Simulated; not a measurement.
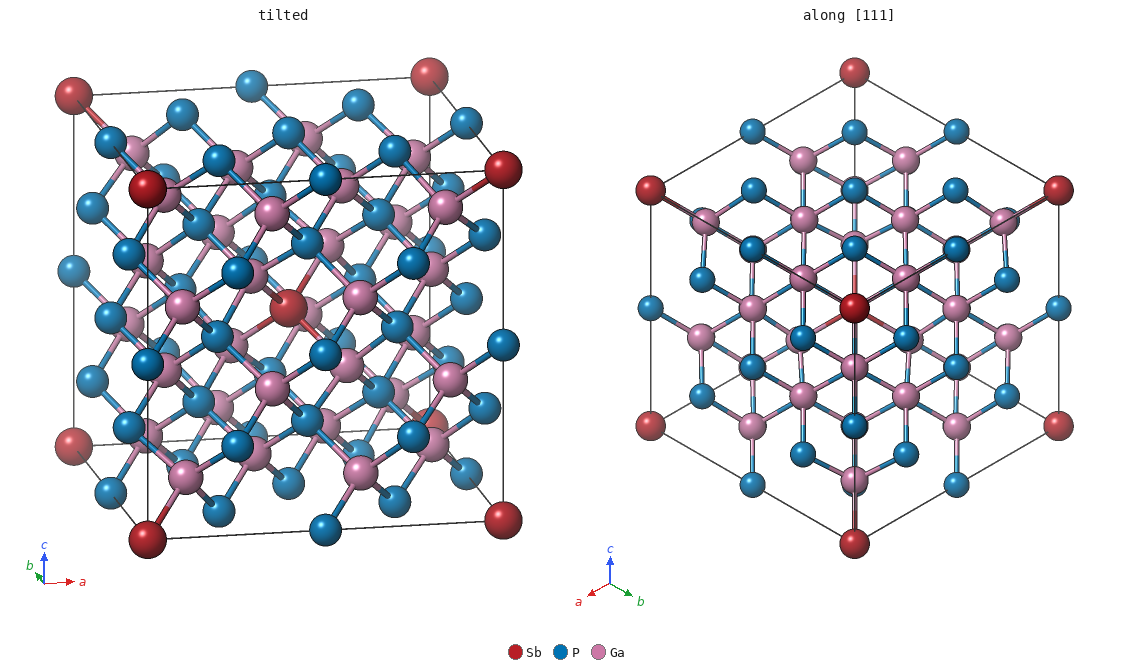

Structure drawing (ball-and-stick), viewed slightly off an axis and along [111]. One drawn cell (a repeat of the simulation cell) is outlined, and atoms on its boundary appear in each equivalent place. Cell: a = 11.010 Å, b = 11.010 Å, c = 11.010 Å, α = 90.00°, β = 90.00°, γ = 90.00°.

- Formula: Ga$_{16}$SbP$_{15}$.
- Within 0.01 Å the space group is I-43m (No. 217), body-centred cubic.
- Content of the cell: 32 Ga, 2 Sb, 30 P (Z = 2).
- The coordination shell of Sb holds four Ga in a tetrahedral arrangement at about 2.6 Å. The P atoms are each bonded to four Ga in a tetrahedral arrangement at about 2.4 Å.
- The bonds build a three-dimensional framework.

The initial geometry was a structure listed in the Materials Project, repeated into a supercell with a point defect put in. The atoms were relaxed in a fixed cell with the program, DFT PBE, scalar-relativistic, plane waves, PAW.

Timing: the PBE relaxation behind this (32 atoms in its input) took 30 s on 4 threads of AMD EPYC 9R45 (Zen 5), with a peak memory of 2.5 GiB. The host was shared, so the time is rough. The program was a development build.
